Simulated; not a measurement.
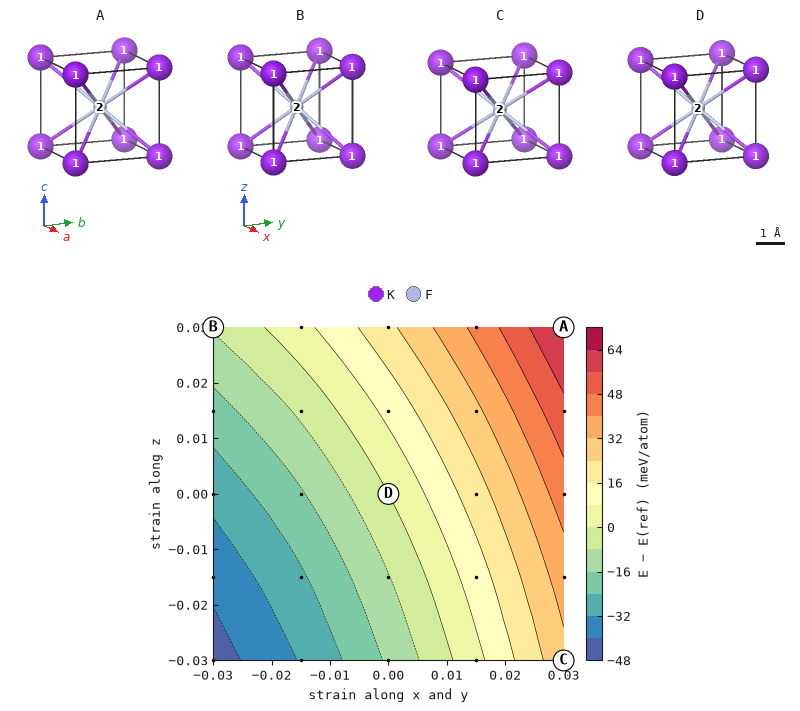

A scan of solid KF (Pm-3m): the cell is strained equally along x and y and separately along z, with the atoms kept at their fractional coordinates. x, y and z are the Cartesian axes of the input. The map is interpolated between the computed points (dots). The lettered frames are marked on it. The picture is a ball-and-stick view of the cell of the calculation, seen slightly off an axis.

The calculation used DFT LDA, scalar-relativistic, plane waves, PAW. (plane-wave cutoff 420 eV; k-point mesh 8 × 8 × 8; occupations gaussian; smearing width 0.05 eV; no spin polarisation). Energies (free energies at the smearing named) are counted from the cell as listed in its source, which wasn't relaxed.

**Where is the lowest point of the map, and what else does it tell?**

In pairs of (strain along x and y; strain along z): the lowest computed point lies at (−0.030, −0.030) (−43.8 meV/atom), the highest at (0.030, 0.030) (65.1 meV/atom). It lies on the edge of the grid, so the true minimum may be outside the range scanned. The pressure runs from −7.1 GPa at (0.030, 0.030) to −3.3 GPa at (−0.030, −0.030). The frames lie at A (0.030, 0.030): 65.1 meV/atom, B (−0.030, 0.030): −7.3 meV/atom, C (0.030, −0.030): 29.6 meV/atom, D (0.000, 0.000): 0.0 meV/atom.

Run times: 25 of the runs behind this (LDA single point; inputs of 2 atoms) took 1.1 to 2.8 s of wall time each (median 1.9 s), on one thread (processor not recorded). Launch command: `dft run input.yaml --threads 1 --pin off --max-ram 1228MiB --backend cpu --events-out ev --progress --plain --runs-dir out`. The program was a development build.
